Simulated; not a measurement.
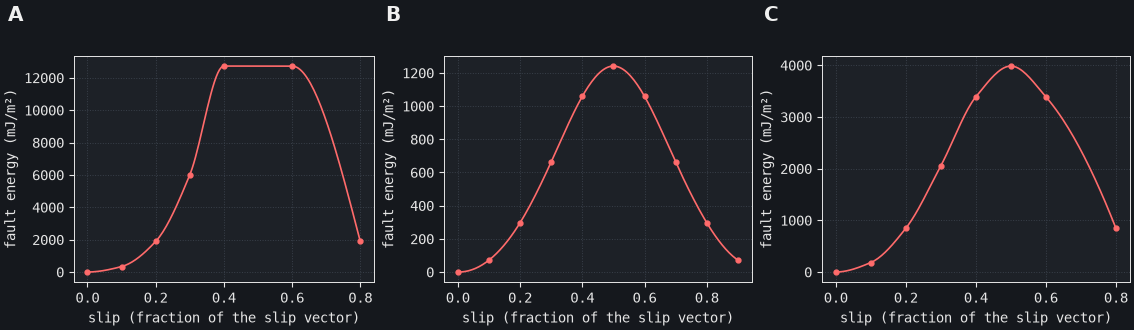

Each panel shows the fault energy against slip for one of these solids: Ga₂AsP, R3m (No. 160), 21.3 Å³/atom; Si₂Ni, Fm-3m (No. 225), 13.1 Å³/atom; W₃O, Pm-3n (No. 223), 14.1 Å³/atom.

Computed with an electronic-structure code: rigid slide of a crystal across a plane by tilting cell vector c, one fault a cell, unrelaxed, by plane-wave density functional theory with PAW datasets, free energies less that of the undisturbed cell; scalar-relativistic. Level: PBEsol, no spin polarisation.

**Which panel belongs to which solid?**

A is W₃O (fault energy from 0.0 mJ/m² to 12725.7 mJ/m²); B is Ga₂AsP (fault energy from 0.0 mJ/m² to 1241.3 mJ/m²); C is Si₂Ni (fault energy from 0.0 mJ/m² to 3984.4 mJ/m²).

For Ga₂AsP, limits of the calculation: gap closes along the scan on a mesh chosen for the insulator.

For Si₂Ni, limits of the calculation: no spin polarisation, a magnetic state may lie lower.

For W₃O, limits of the calculation: atoms far too close at some points of the scan; no spin polarisation, a magnetic state may lie lower.

Time and hardware: 17 of the runs behind this (PBEsol single point; inputs of 12 to 16 atoms) took 12 s to 2.4 min of wall time each (median 76 s), on 2 threads of various AMD EPYC and Intel Xeon processors. The hosts were shared, so the times are rough. The program was a development build.
